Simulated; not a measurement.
```yaml
crystal:
  lattice:
    - [2.74782, 0.00000, 0.00000]
    - [-1.37391, 2.37968, 0.00000]
    - [0.00000, 0.00000, 8.87885]
  atoms:
    - { symbol: Re, position: [0.66667, 0.33333, 0.75000] }
    - { symbol: Re, position: [0.00000, 0.00000, 0.50000] }
    - { symbol: Re, position: [0.33333, 0.66667, 0.25000] }
    - { symbol: Re, position: [0.00000, 0.00000, 0.00000] }
```

Space group P6₃/mmc; a structure from a database of computed crystals, not necessarily the ambient phase; computed pressure about 25 GPa in this cell.

The calculation used Kohn-Sham DFT of a periodic cell, BLYP, built-in PAW.

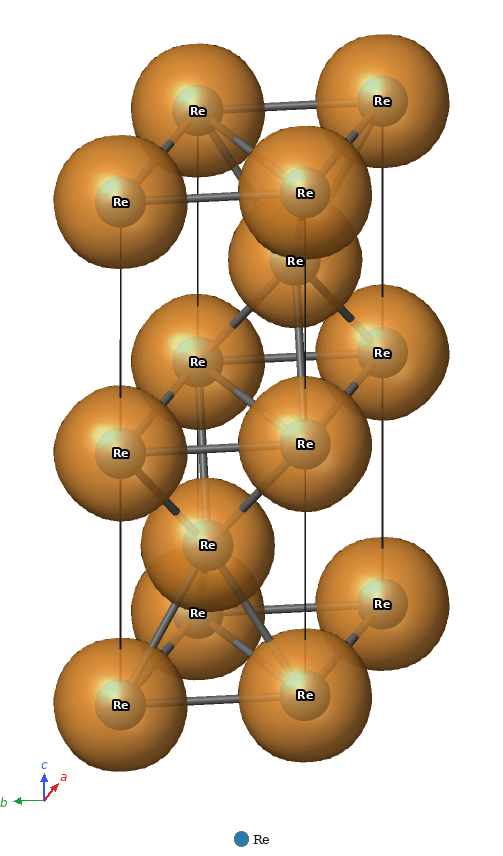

Re. Isosurface of the valence electron density at 0.8 e/Å³ (orange), seen at an oblique angle. Sticks mark near contacts.

Which contacts does the surface bridge?

Answer. At this value the density breaks into separate islands; it holds about 70 % of the electrons treated as valence (semicore included). It bridges none of the near contacts. It is pinched off along the shortest Re–Re (2.73 Å) contacts. On the grid the lowest density along these lines, outside the cores, is 0.44 e/Å³ (Re–Re, 2.73 Å).

Does the calculation make it a metal, or give it a gap?

Answer. It has no gap at the Fermi level at this level of theory.

Run time: the BLYP single point behind this (4 atoms in its input) took 7.1 s on 2 threads of Intel Xeon at 2.5 GHz (Skylake/Cascade Lake), with a peak memory of 0.38 GiB. Command: `dft run input.yaml --threads 2 --pin off --max-ram 5120MiB --backend cpu --events-out ev --progress --plain --runs-dir out`. The host was shared, so the time is rough. The program was a development build.
